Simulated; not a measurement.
Cell and atoms:

```xyz
8
Lattice="11.8135 0.0000 0.0000 0.0000 4.1372 0.0000 -1.6100 0.0000 4.3523" Properties=species:S:1:pos:R:3 pbc="T T T"
In    4.5283    2.0686    0.0218
In   -0.2316    0.0000    4.3305
Se    0.8565    2.0686    2.7942
Se    3.4402    0.0000    1.5581
In   10.4351    0.0000    0.0218
In    5.6752    2.0686    4.3305
Se    6.7633    0.0000    2.7942
Se    9.3470    2.0686    1.5581
```

### Give a crystallographic description of this input.

Chemical formula InSe. The atoms follow space group C2/m (No. 12); the Bravais lattice is base-centred monoclinic. The cell comprises 4 formula units: 4 In, 4 Se. Each In atom has three Se and one In (2.60 to 2.80 Å to Se, 2.76 Å to In) around it. The neighbours of Se are three In in a trigonal pyramidal arrangement at 2.60 to 2.80 Å. The contacts within bonding distance build InSe layers parallel to (001).

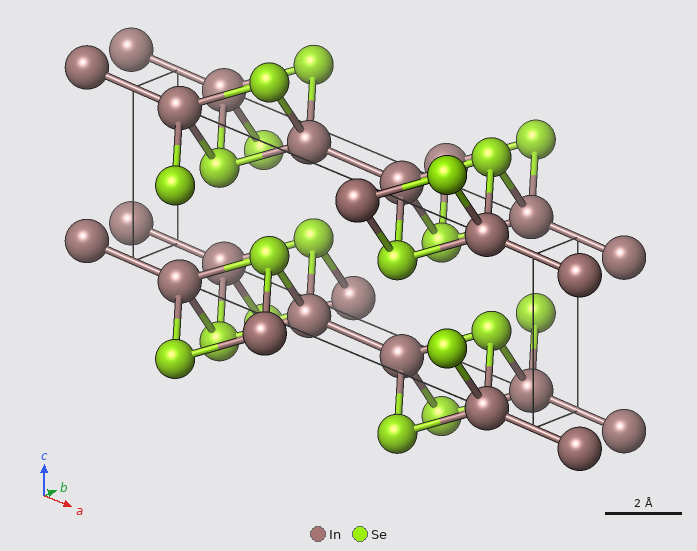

The figure gives a ball-and-stick picture of the atoms, viewed slightly off an axis. The conventional unit cell is outlined; an atom on or near a face, edge or corner is repeated at each equivalent position. Periodic images bonded to atoms of the box are shown as well. Colours: indium brown, selenium green.

The initial geometry was a structure as deposited in the Crystallography Open Database. The cell was then strained or its atoms displaced on purpose. It was run through an electronic-structure code as a DFT input.

At this level of theory the cell isn't at rest (forces up to 0.7 eV/Å), so its distances can differ from those at equilibrium, the more so the softer the solid.

A run of the calculation behind this (4 atoms in its input) took 3.2 min of wall time on one thread of Arm Neoverse V1, with a peak memory of 1.1 GiB. Command: `dft run input.yaml --threads 1 --pin off --max-ram 4096MiB --backend cpu --events-out ev --progress --plain --runs-dir out`. The host was shared, and the program was a development build.
